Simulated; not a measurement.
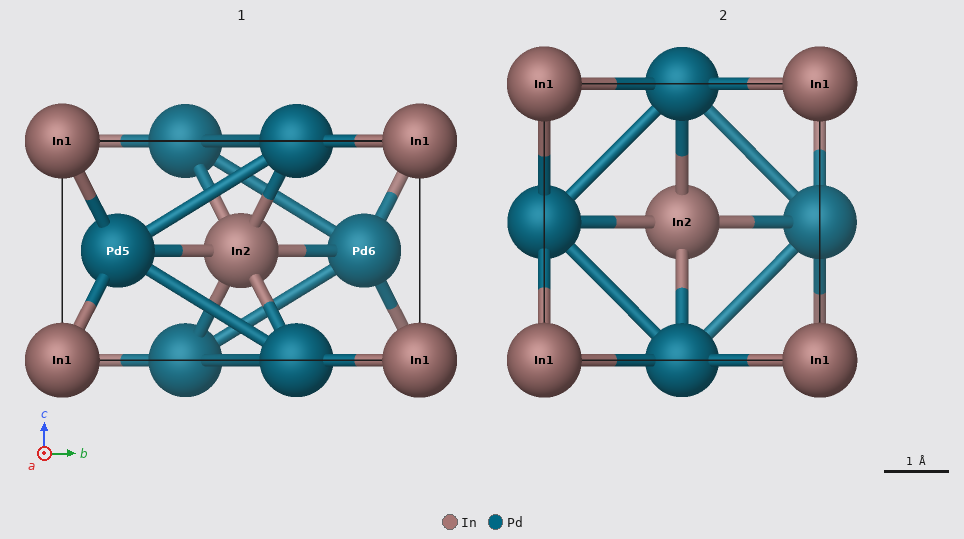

Two geometries of solid InPd2 (a generated structure, set up in Pnnm) (coarse preliminary run), drawn at one scale. One is the start of a relaxation, the other its converged end. The picture is a ball-and-stick view of the cell of the calculation, seen along the a axis.

Theory: DFT PBEsol, scalar-relativistic, plane waves, PAW. (plane-wave cutoff 420 eV; k-point mesh 4 × 4 × 6; occupations gaussian; smearing width 0.1 eV; no spin polarisation; cell and atoms relaxed; force threshold 0.05 eV/Å; at most 60 steps)

> Which of the two is the end point?

Structure 2 is the relaxed one. Case: B → In on all its sites, cell and atoms relaxed. The energy falls by 6.849 eV per cell of the calculation in 19 accepted moves (23 points after the start). The largest force component goes from 2.4 to 0.0039 eV/Å. Pressure: 45.95 GPa at the start and 0.02 GPa at the end. The line search rejected the trial steps at points 3, 14 of the run, counted from 0. The SCF was repeated twice at an unchanged geometry on a basis and grid sized afresh for the cell, which shifted the energy by 0.177 eV per cell of the calculation at most. The largest moves relative to the cell, 0.67 Å, are those of Pd atoms. In stays in place. The volume changes by +12.6 %, with a 5.194 → 6.014 Å (+15.8 %), b 5.614 → 4.328 Å (−22.9 %), c 3.444 → 4.341 Å (+26.1 %). Near-neighbour distances that change, for instance: In–Pd 3.907 → 2.637 Å, In–Pd 2.318 → 2.639 Å, In–Pd 2.338 → 2.637 Å, Pd–Pd 3.293 → 3.065 Å. New bonds form, among them: In–Pd (3.91 → 2.64 Å). Bond angles that change, for instance: Pd–In–Pd 90.0° → 71.0°, Pd–In–Pd 90.0° → 109.0°, Pd–In–Pd 84.1° → 69.3°. Within 0.06 Å the space group is Pnnm at the start and I4/mmm at the end; at a tighter tolerance small leftover displacements or strains of the cell lower it. Cost: 5.6 min on 1 thread of Arm Neoverse V1 (shared host), peak memory 0.48 GiB.
